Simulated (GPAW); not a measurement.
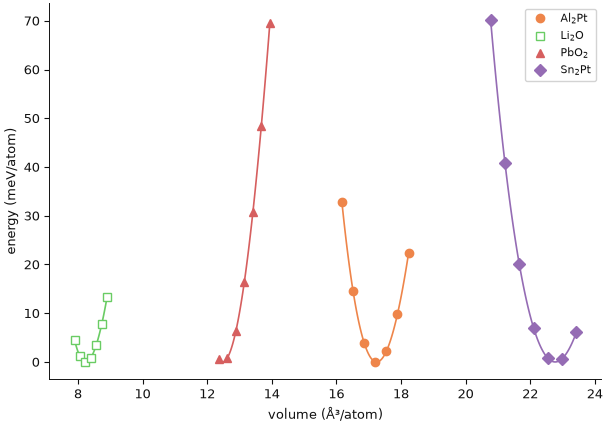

Computed with GPAW 26.7.0: PAW DFT in plane waves, on a grid or in atomic orbitals, no spin polarisation; energies at scaled volumes of the given cell, shape and fractions fixed, counted from the fit's minimum, third-order Birch-Murnaghan fit. Level: r2SCAN.

| setting | value |
| --- | --- |
| occupations | Fermi–Dirac |
| smearing width | 0.05 eV |
| potentials | GPAW PAW data sets (gpaw data 1.2.1) |

Caption: Energy against volume, with one curve for each compound, for Al₂Pt, Li₂O, PbO₂ and Sn₂Pt (all in space group Fm-3m (No. 225)).

Settings that differ: Al2Pt: wave cutoff 600 eV, k mesh 8×8×8; Li2O: wave cutoff 800 eV, k mesh 10×10×10; PbO2: wave cutoff 800 eV, k mesh 9×9×9; Sn2Pt: wave cutoff 600 eV, k mesh 7×7×7.

The fitted equilibrium volumes, smallest first, are Li₂O 8.240, PbO₂ 12.481, Al₂Pt 17.247, Sn₂Pt 22.773 Å³/atom. The fitted bulk moduli, smallest first, are Li₂O 92.7, Sn₂Pt 108.4, Al₂Pt 139.6, PbO₂ 162.1 GPa.

Note: the fit and the printed pressures don't fully agree, or the minimum lies near the end of the range; spin-orbit coupling left out, heavy elements (Al2Pt, PbO2, Sn2Pt).

Time and hardware: 4 timed runs behind this (r2SCAN equation of state; inputs of 3 atoms) took 6.9 to 13 min of wall time each, on one thread of Arm Neoverse V1 or Arm Neoverse V2. The hosts were shared with other jobs.
